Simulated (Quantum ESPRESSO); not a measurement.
System: Br, space group Cmce, 4 atoms in the primitive cell; a = 4.14 Å, b = 4.14 Å, c = 8.82 Å, α = 90.00°, β = 90.00°, γ = 69.26°. Run without spin-orbit coupling: PBEsol, PseudoDojo 0.4.1 SR PBEsol standard, 7×7×3 k mesh, 626 eV cutoff, Fermi-Dirac smearing of 0.05 eV (Quantum ESPRESSO 7.5). Run with it: PBEsol, PseudoDojo 0.4 FR PBEsol standard, 5×5×2 k mesh, 626 eV cutoff, Fermi-Dirac smearing of 0.05 eV (Quantum ESPRESSO 7.5). Neither carries moments.

Without spin-orbit coupling the direct gap is 1.71 eV at Γ.

### What does spin-orbit coupling change near the gap?

The vertical gap goes from 1.71 to 1.62 eV at Γ.

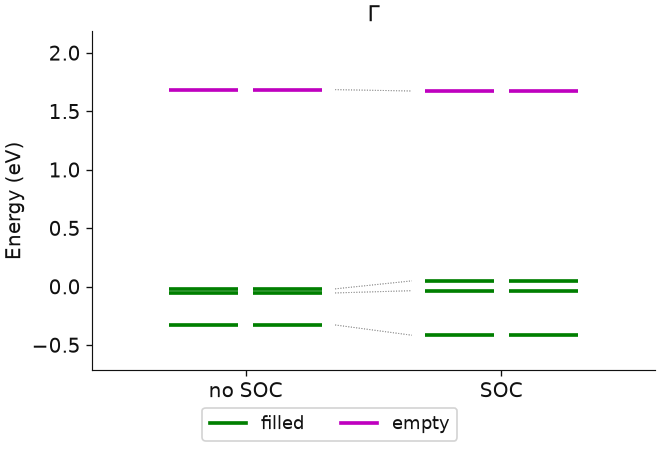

Levels at Γ, each bar one state with spin counted. Zero is the valence top without spin-orbit coupling, and the two sets are aligned on the mean of the six top valence states at Γ.

The two runs use different potential files, which adds a little to the differences. LDA, GGA and most meta-GGA functionals understate gaps.

Wall time of the runs with 4 atoms in the input: PBEsol single point, 57 s on one thread of Intel Xeon Platinum 8259CL (Skylake/Cascade Lake); PBEsol single point with spin-orbit coupling, 1.9 min on one thread of Intel Xeon at 2.6 GHz (Ice Lake). This isn't a like-for-like benchmark. The hosts were shared with other jobs.
